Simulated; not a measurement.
## Geometry relaxation, with input and output: TiSi₂ (part 2 of 2)

TiSi₂ (Fddd, 6 atoms in the cell); DFT PBE, scalar-relativistic, plane waves, PAW, no spin polarisation; cutoff 420 eV, 10×10×10 k-mesh, Gaussian smearing of 0.1 eV. The structure derives from a Materials Project entry.

Geometry of the input (Å; fractional positions):
```
0.0000  4.1175  4.2629
2.3895  0.0000  4.2629
2.3895  4.1175  0.0000
Ti 0.5000  0.5000  0.5000
Ti 0.7500  0.7500  0.7500
Si 0.8374  0.1626  0.8374
Si 0.1626  0.8374  0.1626
Si 0.0874  0.4126  0.0874
Si 0.4126  0.0874  0.4126
```

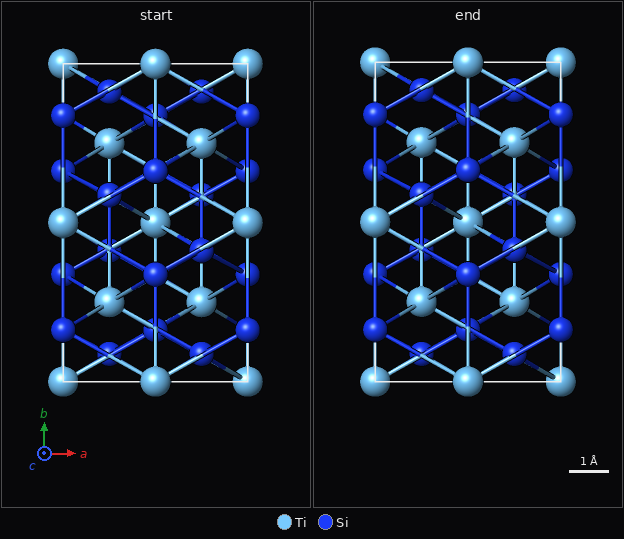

Figure 1. Before (left) and after (right) the relaxation, at one scale (ball-and-stick view of the cell 4 times as large as that of the calculation, set on its symmetry axes, along the c axis). Over 3 geometry steps the energy falls by 1.3 meV per atom. The largest force component goes from 0.036 to 0.0048 eV/Å. Pressure: 2.10 GPa at the start and 0.00 GPa at the end. The largest moves relative to the cell, 0.004 Å, are those of Si3, Si4, Si5 and Si6. Ti stays in place. Cell: a 4.779 → 4.807 Å (+0.6 %), b 8.235 → 8.270 Å (+0.4 %), c 8.526 → 8.560 Å (+0.4 %). Volume +1.4 %. Among the contacts that change: Ti1–Si3 2.739 → 2.756 Å, Si3–Si6 2.521 → 2.534 Å, Ti1–Si5 2.547 → 2.558 Å. The space group stays Fddd (No. 70). A last SCF at the same geometry on a re-selected plane-wave basis shifts the energy by next to nothing (0.0 meV per atom). (Atoms are counted from 1 in the order of the input.)

```
basis re-selected at this cell: Δ(F+E_penalty+E_count) = -2.276e-4 eV, ΔP = +0.003 GPa vs the last step (what re-selecting the basis moved, of the pressure what is left beyond the Pulay correction that the steps carried, after the strain that the cell walked since its last selection, with what the two solves' SCF thresholds leave and, on support functions, any second-order correction that the steps lacked; it is no measure of the basis error at this ecutwfc). This SCF's stress stands 4.65e-2 GPa from its target on what of the cell is left free (relax.cell.stress_tol is 5.00e-2 GPa) and its largest allowed force component is 4.78e-3 eV/Å (relax.f_tol is 5.00e-3 eV/Å): within both
SCF converged after 8 iterations
Free energy (F): -7545.931101 eV
Harris-Foulkes:  -7545.931101 eV  (|F-HF|=1.82e-12)
Internal energy: -7545.920052 eV  (E = F + TS)
E sigma→0 (E₀):  -7545.925576 eV
Entropy (-TS):   -0.011049 eV (-1.842 meV/atom)
Fermi energy:    12.432960 eV
--- Per-component energies (eV) ---
  E_band       = -221.702796
  E_kinetic    = 717.883464
  E_local      = -2040.427905  (includes V_loc(G=0)·N_el)
  E_nonlocal   = 116.814576
  E_hartree    = 888.254381
  E_xc         = -422.883206
  E_vxc        = -440.707381  (∫ρ·V_xc dr)
  E_paw        = -4145.981229  (= ΣΔE_a)
  E_vpaw       = -351.774570  (= ΣTr[D̂ρ^β])
  E_aug_tail   = 0.000258  (compensation charges beyond the density's cutoff)
  E_ewald      = -2659.580391
  E_smearing   = -0.011049  (= −TS)
  E_closure    = 0.000000  (closes the sum)
  Σ components = -7545.931101   (vs F -7545.931101, Δ=0.00e0)
--- Forces (eV/Å), atoms counted from 1 ---
  atom   1  Ti     0.00000000     0.00000000     0.00000000
  atom   2  Ti     0.00000000     0.00000000     0.00000000
  atom   3  Si     0.00000000    -0.00477990     0.00000000
  atom   4  Si     0.00000000     0.00477990     0.00000000
  atom   5  Si     0.00000000    -0.00477990     0.00000000
  atom   6  Si     0.00000000     0.00477990     0.00000000
  max |Σ_I F_I| component: 0.00e0 eV/Å
--- Stress (GPa, compression-positive) ---
        0.024114       0.000000       0.000000
        0.000000       0.026966       0.000000
        0.000000       0.000000      -0.046471
  P = ⅓ Tr σ = 0.0015 GPa (0.015 kbar)
--- Band table (eV; the first three rows and the last of 171) ---
  k-point 0: bands = ["-43.8462", "-43.8194", "-20.2248", "-20.2172", "-20.1410", "-20.1265", "-20.1095", "-20.1045", "-0.0740", "5.7555", "6.6808", "7.0981", "7.4745", "8.6749", "8.7050", "9.9320", "10.1937", "10.3727", "10.6565", "11.0749", "11.5261", "14.4725", "15.5016", "15.6837", "15.8249", "15.8255"]
  k-point 1: bands = ["-43.8457", "-43.8198", "-20.2246", "-20.2167", "-20.1435", "-20.1265", "-20.1092", "-20.1045", "0.0301", "5.6129", "6.2208", "6.9902", "7.7564", "8.6469", "8.9234", "9.8724", "10.1151", "10.3416", "11.0538", "11.1130", "11.5027", "14.3730", "15.4440", "15.5104", "15.7426", "15.8086"]
  k-point 2: bands = ["-43.8443", "-43.8212", "-20.2258", "-20.2133", "-20.1506", "-20.1262", "-20.1091", "-20.1035", "0.3364", "5.2689", "5.4234", "6.8915", "7.7740", "8.5575", "9.4195", "9.5251", "10.5156", "10.6347", "11.2829", "11.3126", "11.7410", "14.0809", "15.1605", "15.2441", "15.4110", "15.4970"]
  k-point 170: bands = ["-43.8327", "-43.8327", "-20.1921", "-20.1921", "-20.1690", "-20.1690", "-20.1056", "-20.1056", "1.8388", "1.8388", "7.4621", "7.4621", "7.5747", "7.5747", "9.5148", "9.5148", "10.8693", "10.8693", "11.4763", "11.4763", "13.1892", "13.1892", "15.6114", "15.6114", "15.8205", "15.8205"]
--- Relaxed structure (4 steps of the walk, 4 accepted, 1 SCFs on fresh bases) ---
  F+E_penalty+E_count = -7545.93110078 eV   max|allowed force component| = 4.780e-3 eV/Å   (the final SCF, on the basis selected at the relaxed cell)
  cell:  # Å, volume = 85.0788 Å³
    - [0.0, 4.134969880820257, 4.280183930696533]
    - [2.4035688923281056, 0.0, 4.280183930696533]
    - [2.4035688923281056, 4.134969880820257, 0.0]
  atoms:
    - { symbol: Ti, position: [0.49999999999999994, 0.49999999999999994, 0.49999999999999994] }
    - { symbol: Ti, position: [0.75, 0.7499999999999998, 0.7500000000000001] }
    - { symbol: Si, position: [0.8369370326500013, 0.1630629673499986, 0.8369370326500012] }
    - { symbol: Si, position: [0.16306296734999853, 0.8369370326500014, 0.16306296734999853] }
    - { symbol: Si, position: [0.08693703265000141, 0.41306296734999853, 0.08693703265000144] }
    - { symbol: Si, position: [0.41306296734999853, 0.08693703265000141, 0.4130629673499985] }
```

### Trajectory as extended XYZ (Å, eV, eV/Å), 5 frames, from step=1 to step=5
```
6
Lattice="0.0000 4.1175 4.2629 2.3895 0.0000 4.2629 2.3895 4.1175 0.0000" Properties=species:S:1:pos:R:3:forces:R:3 step=1 energy=-7545.92293 pressure_GPa=2.10
Ti    2.3895    4.1175    4.2629    0.0000   0.0000   0.0000
Ti    3.5843    6.1763    6.3943    0.0000   0.0000   0.0000
Si    2.3895    6.8963    4.2629    0.0000  -0.0361   0.0000
Si    2.3895    1.3387    4.2629    0.0000   0.0361   0.0000
Si    1.1948    0.7200    2.1314    0.0000  -0.0361   0.0000
Si    1.1948    3.3975    2.1314    0.0000   0.0361   0.0000
6
Lattice="0.0000 4.1380 4.2771 2.4057 0.0000 4.2771 2.4057 4.1380 0.0000" Properties=species:S:1:pos:R:3:forces:R:3 step=2 energy=-7545.93058 pressure_GPa=-0.08
Ti    2.4057    4.1380    4.2771    0.0000   0.0000   0.0000
Ti    3.6085    6.2070    6.4157    0.0000   0.0000   0.0000
Si    2.4057    6.9293    4.2771    0.0000  -0.0238   0.0000
Si    2.4057    1.3467    4.2771    0.0000   0.0238   0.0000
Si    1.2028    0.7223    2.1386    0.0000  -0.0238   0.0000
Si    1.2028    3.4157    2.1386    0.0000   0.0238   0.0000
6
Lattice="0.0000 4.1354 4.2809 2.4033 0.0000 4.2809 2.4033 4.1354 0.0000" Properties=species:S:1:pos:R:3:forces:R:3 step=3 energy=-7545.93084 pressure_GPa=-0.02
Ti    2.4033    4.1354    4.2809    0.0000   0.0000   0.0000
Ti    3.6049    6.2031    6.4214    0.0000   0.0000   0.0000
Si    2.4033    6.9229    4.2809    0.0000  -0.0092   0.0000
Si    2.4033    1.3479    4.2809    0.0000   0.0092   0.0000
Si    1.2016    0.7198    2.1405    0.0000  -0.0092   0.0000
Si    1.2016    3.4156    2.1405    0.0000   0.0092   0.0000
6
Lattice="0.0000 4.1350 4.2802 2.4036 0.0000 4.2802 2.4036 4.1350 0.0000" Properties=species:S:1:pos:R:3:forces:R:3 step=4 energy=-7545.93087 pressure_GPa=-0.00
Ti    2.4036    4.1350    4.2802    0.0000   0.0000   0.0000
Ti    3.6054    6.2025    6.4203    0.0000   0.0000   0.0000
Si    2.4036    6.9214    4.2802    0.0000  -0.0047   0.0000
Si    2.4036    1.3485    4.2802    0.0000   0.0047   0.0000
Si    1.2018    0.7190    2.1401    0.0000  -0.0047   0.0000
Si    1.2018    3.4160    2.1401    0.0000   0.0047   0.0000
6
Lattice="0.0000 4.1350 4.2802 2.4036 0.0000 4.2802 2.4036 4.1350 0.0000" Properties=species:S:1:pos:R:3:forces:R:3 step=5 energy=-7545.93110 pressure_GPa=0.00
Ti    2.4036    4.1350    4.2802    0.0000   0.0000   0.0000
Ti    3.6054    6.2025    6.4203    0.0000   0.0000   0.0000
Si    2.4036    6.9214    4.2802    0.0000  -0.0048   0.0000
Si    2.4036    1.3485    4.2802    0.0000   0.0048   0.0000
Si    1.2018    0.7190    2.1401    0.0000  -0.0048   0.0000
Si    1.2018    3.4160    2.1401    0.0000   0.0048   0.0000
```

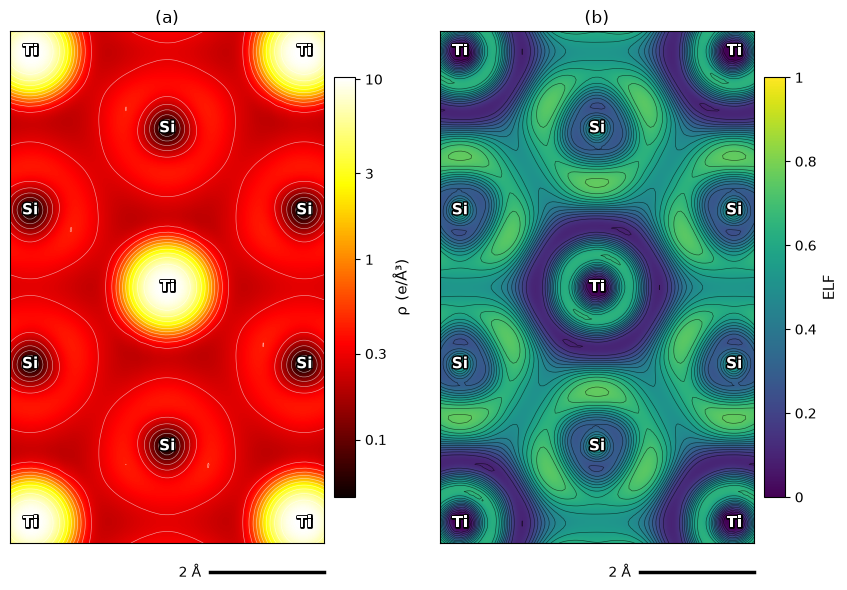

Figure 2. (a) valence pseudo-density; (b) electron localisation function on the (001) plane of the conventional cell. The section cuts through Ti and Si sites. Ti–Si (2.76 Å): ρ at the midpoint is about 0.26 e/Å³; the ELF is about 0.40 at the midpoint. Away from the nuclei the density in this plane falls to 0.2 e/Å³ at its lowest. The strong features right at Ti lie inside the PAW spheres (semicore, d or f shells) and say nothing about bonding. The plotted fields are those of the smooth pseudo-waves, so they aren't physical inside the PAW spheres.

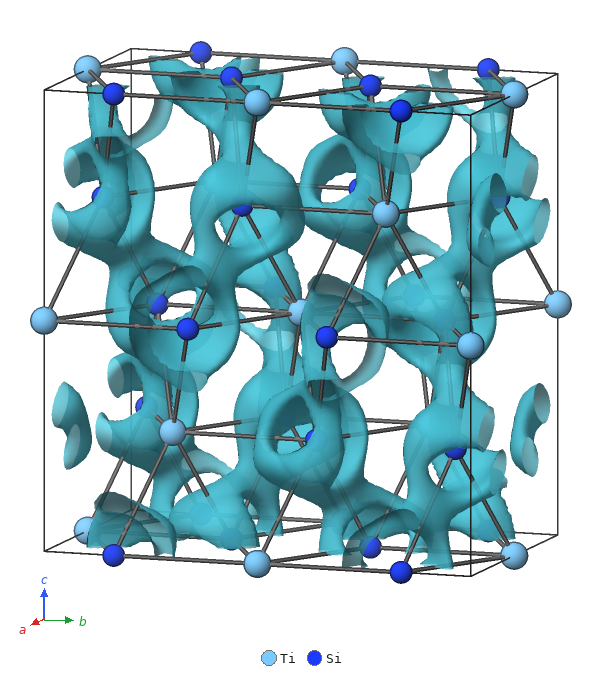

Figure 3. Isosurface of the ELF at 0.7 (cyan), seen slightly off an axis. Only the valence region is drawn (cores and ρ < 0.01 e/Å³ removed). Sticks mark near contacts. The outline is the cell set on symmetry axes. Ti–Si (2.56 Å): the ELF is about 0.40 at the midpoint.

### Summary

```json
{"quantity": "outcome", "value": "converged"}
{"quantity": "space group (tolerance 0.01 Å)", "value": "Fddd (70)"}
{"quantity": "electrons treated", "value": "40"}
{"quantity": "free energy", "value": "−7545.9311 eV"}
{"quantity": "Fermi energy", "value": "12.433 eV"}
{"quantity": "gap on the k-point mesh", "value": "none (metallic)"}
{"quantity": "pressure", "value": "0.00 GPa"}
{"quantity": "final volume", "value": "85.08 Å³"}
{"quantity": "largest force (length of the vector) at the end", "value": "0.005 eV/Å"}
{"quantity": "final cell", "value": "a = 5.951 Å, b = 4.909 Å, c = 4.783 Å, α = 75.76°, β = 53.08°, γ = 51.16°"}
{"quantity": "wall time", "value": "33 s (CPU time 2.2 min)"}
{"quantity": "peak memory", "value": "0.64 GiB"}
```

Hardware: 4 threads of Arm Neoverse V2. The host was shared with other jobs. The program was a development build.
